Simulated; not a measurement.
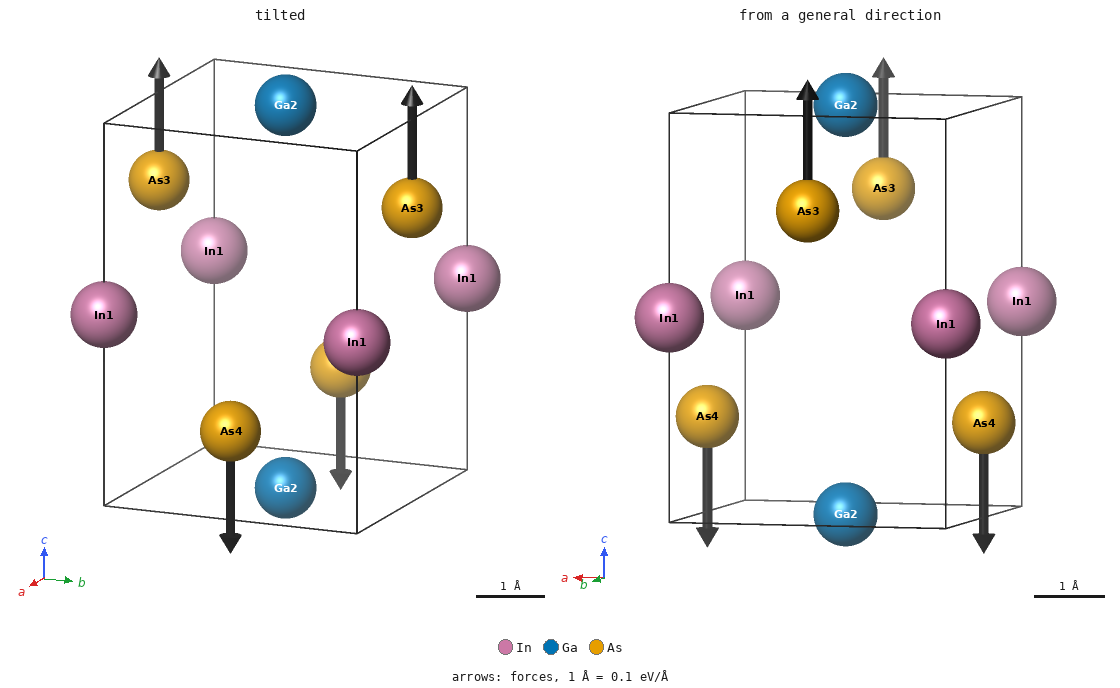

The crystal in a spheres-only representation, seen slightly off an axis and from a general direction. Atoms at the boundary of the simulation cell (the box) are drawn once for each face, edge or corner they touch. The arrows are the computed forces on the atoms.

System: InGaAs2. Computational set-up: DFT r2SCAN, scalar-relativistic, plane waves, PAW, plane waves up to 500 eV, an 8×8×6 mesh of k-points, Gaussian smearing of 0.03 eV, no spin polarisation.

Q: Is the structure at rest?

A: No. The atoms still feel forces of up to about 0.15 eV/Å, above a usual threshold of 0.01 to 0.03 eV/Å.

Q: Where is the maximum force, and how large is it?

A: As3 and As4, about 0.15 eV/Å.

The initial geometry was a structure listed in the Materials Project. The cell was then strained or its atoms displaced on purpose. It went into a calculation with the program.

Timing: the r2SCAN single point behind this (4 atoms in its input) took 94 s on one thread of Intel Xeon at 2.5 GHz (Skylake/Cascade Lake), with a peak memory of 0.61 GiB. The host was shared, and the program was a development build.
